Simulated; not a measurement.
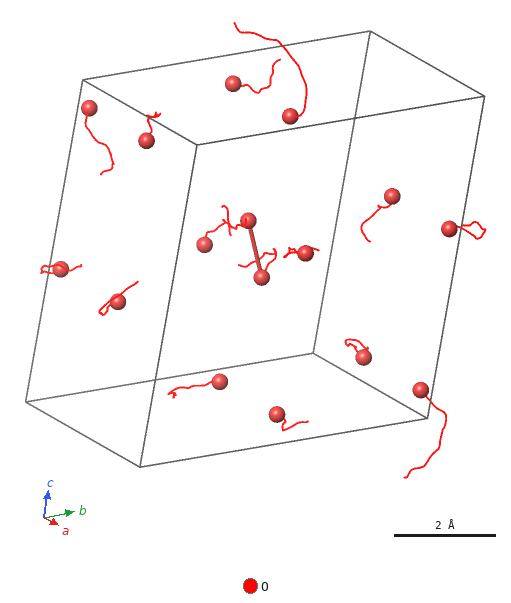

A Born-Oppenheimer molecular dynamics run of a 16-atom cell of O (set up in R-3m), of which 120 fs are on record. Lines trace each atom's path, in the colour of its element; spheres stand at the starting positions. Seen slightly off an axis in the reduced simulation cell.

Theory: DFT PBEsol, scalar-relativistic, plane waves, PAW. Settings: plane-wave cutoff 420 eV; k-point mesh 3 × 3 × 4; Fermi-Dirac smearing 0.224 eV; volume 1.1 times that of the reference crystal; Langevin thermostat (NVT); set temperature 2600 K; time step 4 fs; friction 0.02 per fs.

> What do the traces tell about the motion?

Root-mean-square distances from the starting positions over the second half, with the common drift of all atoms taken out: O 0.92 Å. The molecules turn and drift from their places. The time step of 4 fs is long for the fastest vibrations here (lightest element oxygen). The run was cut off by its time limit after 30 steps.

Timing: the PBEsol dynamics run behind this (16 atoms in its input) was stopped at its time limit after 2.6 min of wall time on 4 threads (processor not recorded). Command: `dft run input.yaml --threads 4 --pin off --max-ram 5120MiB --backend cpu --events-out ev --progress --plain --runs-dir out`. The program was a development build.
